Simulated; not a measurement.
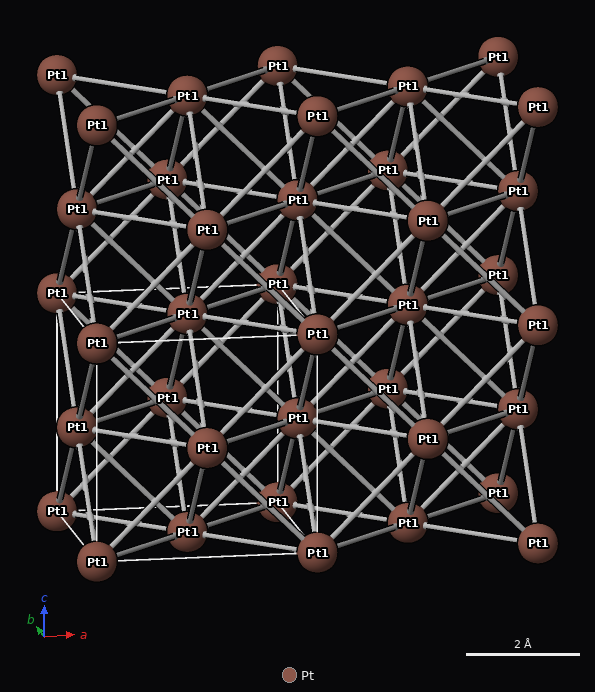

The starting point is a crystal of Pt (set up in Fm-3m). Style: ball-and-stick. Shown: the conventional cell (4 times the calculation's cell), repeated 2 × 1 × 2 with one cell outlined, slightly off an axis. Lengths and directions refer to the drawn axes.

Computed with DFT PBE, scalar-relativistic, plane waves, PAW. Set-up: plane-wave cutoff 420 eV; k-point mesh 18 × 18 × 18; occupations gaussian; smearing width 0.1 eV; no spin polarisation.

Change: Every platinum atom is replaced by iridium, which gives Ir. Cell and atoms are relaxed again (to zero pressure within 0.1 GPa, forces under 0.01 eV/Å).

Input file:
```yaml
crystal:
  lattice:
    - [0.0, 1.9386213212, 1.9386213212]
    - [1.9386213212, 0.0, 1.9386213212]
    - [1.9386213212, 1.9386213212, 0.0]
  atoms:
    - { symbol: Ir, position: [0.0, 0.0, 0.0] }
basis:
  ecutwfc: 420
kpoints:
  mp_grid: { grid: [18, 18, 18] }
hamiltonian:
  xc: pbe
scf:
  occupations: { method: gaussian, width: 0.1 }
output:
  forces: true
  stress: true
  eigenvalues: true
relax:
  adjacent_minimum: "off"
  f_tol: 0.01
  max_steps: 60
  cell: { stress_tol: 0.1 }
```

Command:
```bash
dft run input.yaml --threads 1 --pin off --max-ram 2560MiB --backend cpu --events-out ev --progress --plain --runs-dir out
```

Q: Predict the response.

A: The volume per atom goes from 15.64 to 14.50 Å³. Both are metals. The volume changes by −7.3 %, with a = b = c 3.970 → 3.871 Å (−2.5 %). The space group stays Fm-3m (No. 225).

The changed structure in the same view:

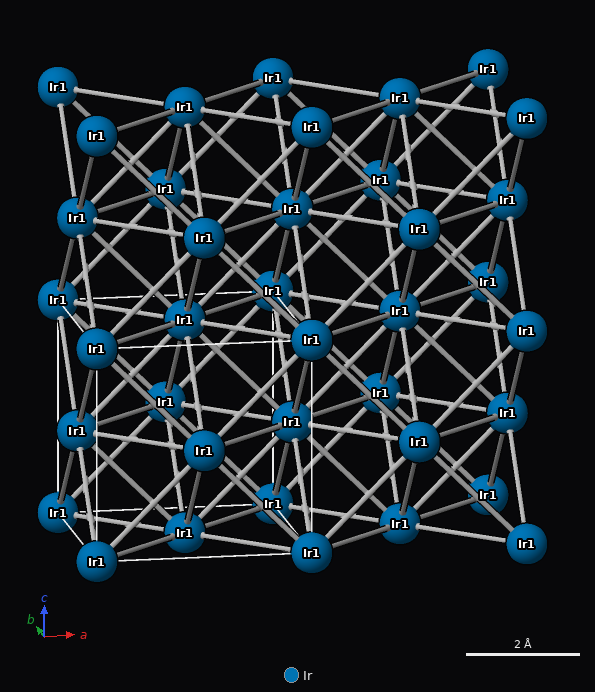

Timing: of two of the runs behind this (PBE cell relaxation), the shorter took 7.8 s of wall time and the longer 10 s, on one thread of Intel Xeon Platinum 8488C (Sapphire Rapids). The hosts were shared, so the times are rough. The program was a development build.
